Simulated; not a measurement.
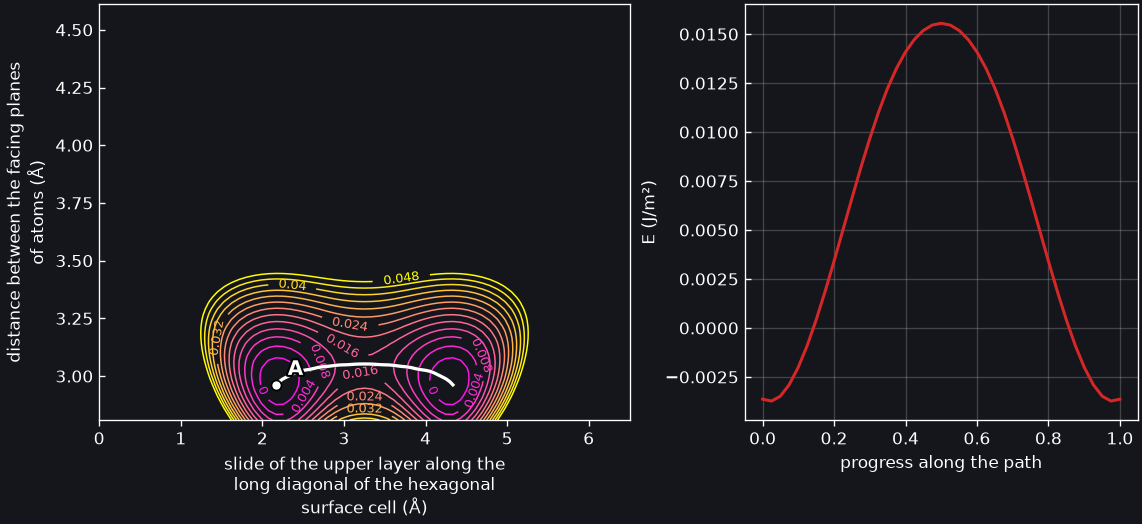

A bilayer of two ZrSe₂ sheets (1T type), the upper one turned by 180 degrees about the normal (6 atoms in the cell). 
- The upper layer of a bilayer is slid along a line and lifted, both layers rigid.
- The first coordinate is: slide of the upper layer along the long diagonal of the hexagonal surface cell, from Se4 above Se3; the second: distance between the facing planes of atoms.
- Grid: 9 × 6 points; 30 points were computed and 24 follow by symmetry.
- Points are written as (first, second).
- All energies are given in J/m² relative to the lowest grid point.
- Theory: DFT PBE+D3(BJ), scalar-relativistic, plane waves, PAW. Settings: cutoff 420 eV, k-mesh 9×9×1, gaussian smearing 0.05 eV, no spin polarisation.

In the figure: contour lines labelled in J/m² (none above 0.048), a line along the lowest path, the energy along the path at the right, the start A. Between grid points the surface is interpolated.

Q: Describe the path and its barrier.

A: The easiest path leads from the well at about (2.17 Å, 2.96 Å) to a well of about the same depth at about (4.34 Å, 2.96 Å). Its highest point lies about 0.019 J/m² above the bottom of the first well on the interpolated surface, at about (3.25 Å, 3.05 Å). This is the barrier on the constrained surface; relaxing the other coordinates would change it.

PAW datasets: the set soft_1.

Timing: the run behind this (6 atoms in its input) needed 18 min of wall time on 2 threads of Arm Neoverse N1. Launch command: `dft run input.yaml --threads 2 --pin off --max-ram 6144MiB --backend cpu --events-out ev --progress --plain --runs-dir out`. The host was shared, so the time is rough. The program was a development build.
